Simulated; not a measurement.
VSi31 (cell with a defect)

```yaml
crystal:
  lattice:
    - [-5.43383, -5.43383, 5.43383]
    - [5.43383, 5.43383, 5.43383]
    - [-5.43383, 5.43383, -5.43383]
  atoms:
    - { symbol: V, position: [0.00000, 0.25000, 0.00000] }
    - { symbol: Si, position: [0.25177, 0.25000, 0.74948] }
    - { symbol: Si, position: [0.00000, 0.50177, 0.74948] }
    - { symbol: Si, position: [0.50000, 0.25000, 0.50000] }
    - { symbol: Si, position: [0.25052, 0.50052, 0.50229] }
    - { symbol: Si, position: [0.00000, 0.75000, 0.50000] }
    - { symbol: Si, position: [0.74948, 0.25000, 0.25177] }
    - { symbol: Si, position: [0.50229, 0.50052, 0.25052] }
    - { symbol: Si, position: [0.25052, 0.75229, 0.25052] }
    - { symbol: Si, position: [0.00000, 0.99948, 0.25177] }
    - { symbol: Si, position: [0.74948, 0.50177, 0.00000] }
    - { symbol: Si, position: [0.50000, 0.75000, 0.00000] }
    - { symbol: Si, position: [0.25177, 0.99948, 0.00000] }
    - { symbol: Si, position: [0.74823, 0.74771, 0.74823] }
    - { symbol: Si, position: [0.49771, 0.99823, 0.74823] }
    - { symbol: Si, position: [0.74823, 0.99823, 0.49771] }
    - { symbol: Si, position: [0.00000, 0.99390, 0.00000] }
    - { symbol: Si, position: [0.24893, 0.99934, 0.74934] }
    - { symbol: Si, position: [0.00000, 0.25000, 0.74390] }
    - { symbol: Si, position: [0.50040, 0.00107, 0.50040] }
    - { symbol: Si, position: [0.25066, 0.25000, 0.49960] }
    - { symbol: Si, position: [0.00000, 0.50066, 0.49960] }
    - { symbol: Si, position: [0.74934, 0.99934, 0.24893] }
    - { symbol: Si, position: [0.49960, 0.25000, 0.25066] }
    - { symbol: Si, position: [0.25610, 0.50610, 0.25610] }
    - { symbol: Si, position: [0.00000, 0.74960, 0.25066] }
    - { symbol: Si, position: [0.74390, 0.25000, 0.00000] }
    - { symbol: Si, position: [0.49960, 0.50066, 0.00000] }
    - { symbol: Si, position: [0.25066, 0.74960, 0.00000] }
    - { symbol: Si, position: [0.74934, 0.49893, 0.74934] }
    - { symbol: Si, position: [0.50040, 0.75040, 0.75107] }
    - { symbol: Si, position: [0.75107, 0.75040, 0.50040] }
```

Spin-polarised.

Level of theory: DFT PBEsol, scalar-relativistic, plane waves, PAW.

The density is the valence pseudo-density of a PAW calculation; it isn't the true density close to the nuclei.

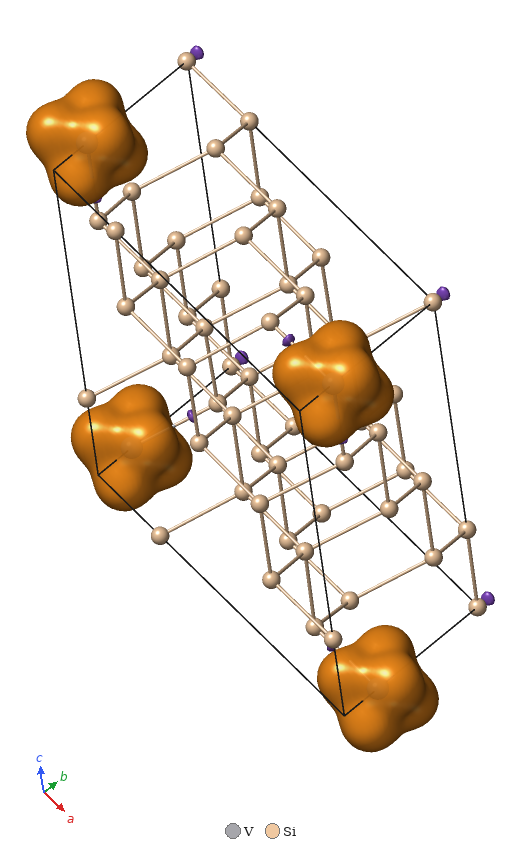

Figure 1. Isosurfaces of the magnetisation density (up minus down) at +0.015 (orange) and −0.015 e/Å³ (purple), seen slightly off an axis. Sticks mark near contacts.

### Where is the spin, and how is it ordered?

The largest spin moments sit on V: +0.9 μB in one cell of 32 atoms: a single local moment. The cell of the calculation (32 atoms) carries 1.0 μB of net spin moment.

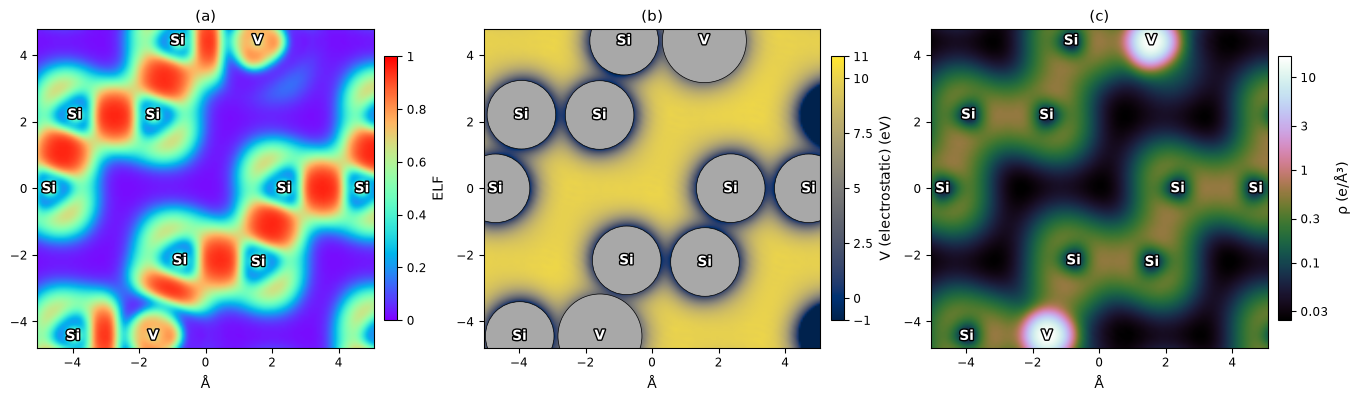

Figure 2. (a) electron localisation function; (b) electrostatic potential (local pseudopotential plus Hartree) felt by an electron; (c) valence pseudo-density on the (101̄) plane of the calculation cell. Grey discs cover the atomic cores in the potential map.

### What does the map show?

- The plane passes through V and Si nuclei.
- Si–Si (2.35 Å): the density is about 0.57 e/Å³ at the midpoint; the ELF peaks at about 0.95 between the atoms.
- V–Si (2.41 Å): ρ at the midpoint is about 0.53 e/Å³; the ELF peaks at about 0.95 in the valence shell of Si, 0.9 Å from its nucleus, and is about 0.80 at the midpoint.
- Between the atoms the lowest density in this plane is 0.02 e/Å³.
- The features right at V lie inside the PAW spheres, where the map follows smoothed inner orbitals and isn't to be read closely.
- Outside the cores the potential energy rises away from the atoms and is highest about 2.2 Å from the nearest atoms; its zero is arbitrary.

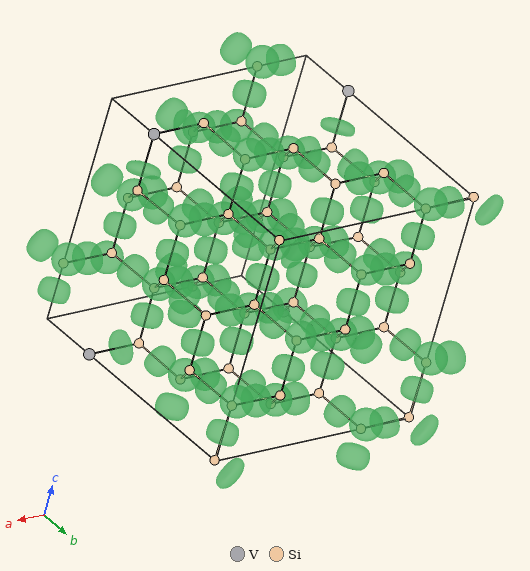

Figure 3. Isosurface of the ELF at 0.8 (green), seen at an oblique angle. Only the valence region is drawn (cores and ρ < 0.01 e/Å³ removed). Sticks mark near contacts.

### Where are the electrons localised?

The surface consists of 60 regions between bonded Si–Si atoms and four lobes of the valence shell of Si pointing towards V (polar bonds), counted in one cell of 32 atoms. Regions shared between cells count once.

### Does the calculation give a band gap?

It is metallic or semimetallic at this level of theory: no gap opens.

The PBEsol relaxation behind this (32 atoms in its input) took 22 s of wall time on 8 threads of AMD EPYC 7B13 (Zen 3), with a peak memory of 1.7 GiB. The command was `dft run input.yaml --threads 8 --pin off --max-ram 16384MiB --backend cpu --events-out ev --progress --plain --runs-dir out`. The host was shared, so the time is rough. The program was a development build.
